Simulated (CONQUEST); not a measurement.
**SiTe2: 7 runs along one coordinate**

System: SiTe2 (P-3m1, 6 atoms in the cell).
Method: Kohn-Sham DFT of a periodic cell, PBE, PseudoDojo NC PBE, no spin polarisation (CONQUEST 1.3).

The 7 runs differ only in the geometry, by an even scaling of the cell at fixed fractional positions. The structure derives from a Materials Project entry.

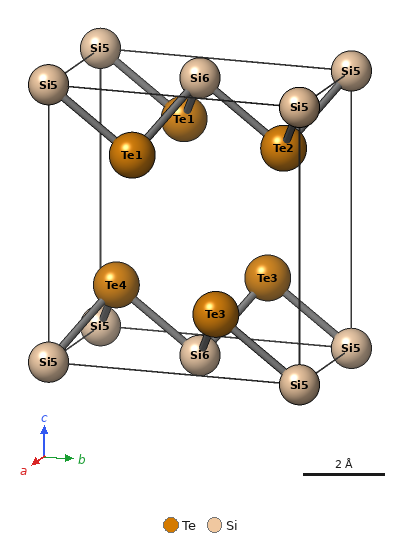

Figure 1. The structure of run 4 (ball-and-stick view of the cell of the calculation, seen slightly off an axis; atoms are numbered from 1 in the order of the input).

## Input of run 4
```
IO.Title SiTe2
IO.Coordinates coords.dat
IO.FractionalAtomicCoords T
IO.Iprint 2
IO.Iprint_init 1
General.NumberOfSpecies 2
General.PseudopotentialType hamann
AtomMove.TypeOfRun static
AtomMove.FullStress T
Grid.PointsAlongX 36
Grid.PointsAlongY 64
Grid.PointsAlongZ 72
DM.SolutionMethod diagon
Diag.MPMesh T
Diag.GammaCentred T
Diag.MPMeshX 7
Diag.MPMeshY 4
Diag.MPMeshZ 4
Diag.kT 0.00183747
minE.SCTolerance 1e-6
SC.MaxIters 100
IO.AtomChargeOutput T
%block ChemicalSpeciesLabel
1 127.600 Te
2 28.090 Si
%endblock
```

Command:
```bash
Conquest
```

Lattice vectors (Å) and fractional positions of run 4:
```
   3.800470    0.000000    0.000000
   0.000000    6.582608    0.000000
   0.000000    0.000000    7.079086
Te  0.000000  0.333333  0.773408
Te  0.500000  0.833333  0.773408
Te  0.000000  0.666667  0.226592
Te  0.500000  0.166667  0.226592
Si  0.000000  0.000000  0.000000
Si  0.500000  0.500000  0.000000
```

Run 2 has the same physical settings and fractional positions; its lattice vectors (Å) are:
```
   3.749106    0.000000    0.000000
   0.000000    6.493643    0.000000
   0.000000    0.000000    6.983411
```

## Results, with one run withheld

```csv
run,volume per atom (Å³),"free energy per atom, from the lowest run given (meV)",pressure (GPa)
1,27.745,48.94,6.21
2,28.336,?,?
3,28.926,14.85,3.23
4,29.516,5.52,1.89
5,30.107,0.68,0.72
6,30.697,0.00,−0.33
7,31.287,2.95,−1.30
```

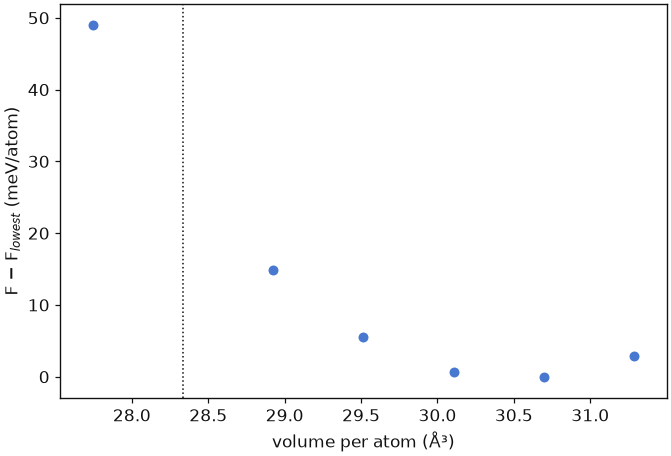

Figure 2. Free energy per atom of the runs given; the dotted line marks run 2.

What should run 2 give?

A cubic polynomial in V^(−2/3) (the Birch–Murnaghan form), fitted to the 6 runs given, misses them by at most 0.02 meV per atom. With x = V^(−2/3) − 0.10433 Å⁻², it reads F = 3.8018 + 4194.7 x + 1.0958e+06 x² + 59961 x³ (meV per atom). At run 2 it gives 29.13 meV per atom, and the run itself gives 29.17. The slope of the fit gives a pressure −dF/dV of 4.60 GPa there, and the run prints 4.58 GPa. The fit has its minimum at 30.511 Å³ per atom, where V d²F/dV² gives 53.6 GPa. Cell shape and fractional positions are held, so this is the stiffness under even scaling; the relaxed bulk modulus wasn't computed and can be far lower in a crystal of layers, chains or molecules like this one.

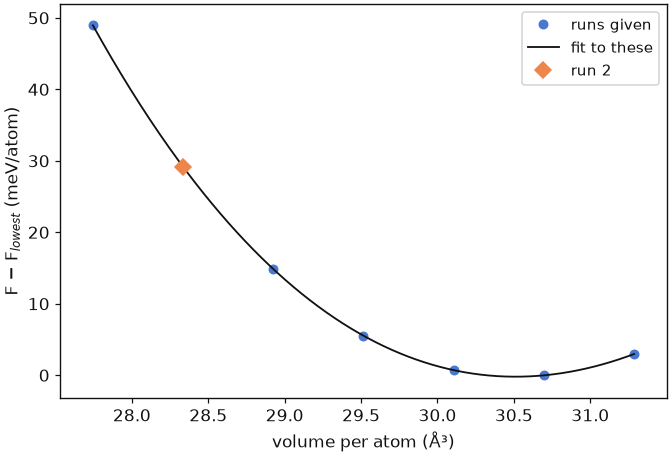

Figure 3. The fit and the withheld run.

## Some lines of the output (run 2)
```
[...]
          DFT Total Energy                 :      -427.825860347441335 Ha
          Free Energy (E-TS)               :      -427.828672259448865 Ha
          DFT Total Energy                 :      -427.826875043732741 Ha
          Free Energy (E-TS)               :      -427.828332532681429 Ha
          DFT Total Energy                 :      -427.826543260120616 Ha
          Free Energy (E-TS)               :      -427.828224526806139 Ha
          DFT Total Energy                 :      -427.826892287281225 Ha
          Free Energy (E-TS)               :      -427.828175669318568 Ha
          DFT Total Energy                 :      -427.827028723225624 Ha
          Free Energy (E-TS)               :      -427.828173044097298 Ha
          DFT Total Energy                 :      -427.827038261742416 Ha
      | Free Energy as E-TS      =      -427.828173044097298 Ha
      |* DFT total energy        =      -427.827038261742416 Ha
    force: Average pressure:      4.57699911 GPa
```

Notes: With a small basis of atomic orbitals these values can differ much from converged plane-wave results.

Cost: 7 timed runs behind this (PBE equation of state) needed 49 to 52 s of wall time each (median 50 s), on one thread of Intel Xeon Platinum 8375C (Ice Lake). The hosts were shared, so the times are rough.
